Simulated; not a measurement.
Start from this file.

```
Li
1.0
     4.43317    0.00000    0.00000
     0.00000    4.43317    0.00000
     0.00000    0.00000    4.43317
Li
4
Direct
  0.00000 0.00000 0.00000
  0.00000 0.50000 0.50000
  0.50000 0.00000 0.50000
  0.50000 0.50000 0.00000
```

**Say what kind of structure these coordinates give.**

The element is lithium. Space group: Fm-3m (No. 225). Lattice: face-centred cubic. Prototype: face-centred cubic (Cu type). The cell holds four atoms. The neighbours of Li are twelve Li in a cuboctahedral arrangement at 3.13 Å. The bonds build a three-dimensional framework.

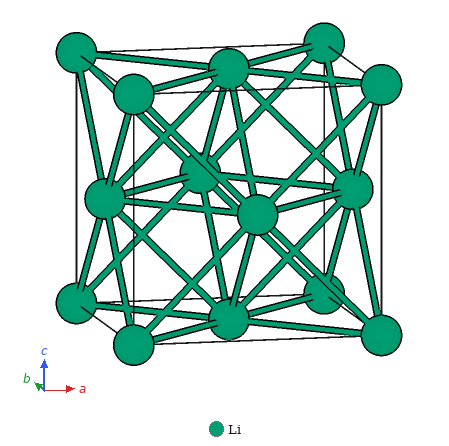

An orthographic ball-and-stick view of the structure, slightly off an axis. The conventional unit cell is outlined; an atom on or near a face, edge or corner is repeated at each equivalent position.

Starting structure: a structure as deposited in the Crystallography Open Database. The cell was then strained or its atoms displaced on purpose. It went into a calculation with the program.

Run time: the run behind this took 0.9 s of wall time on one thread of Arm Neoverse V2, with a peak memory of 0.24 GiB. The command was `dft run input.yaml --threads 1 --pin off --max-ram 3072MiB --backend cpu --events-out ev --progress --plain --runs-dir out`. The host was shared, so the time is rough. The program was a development build.
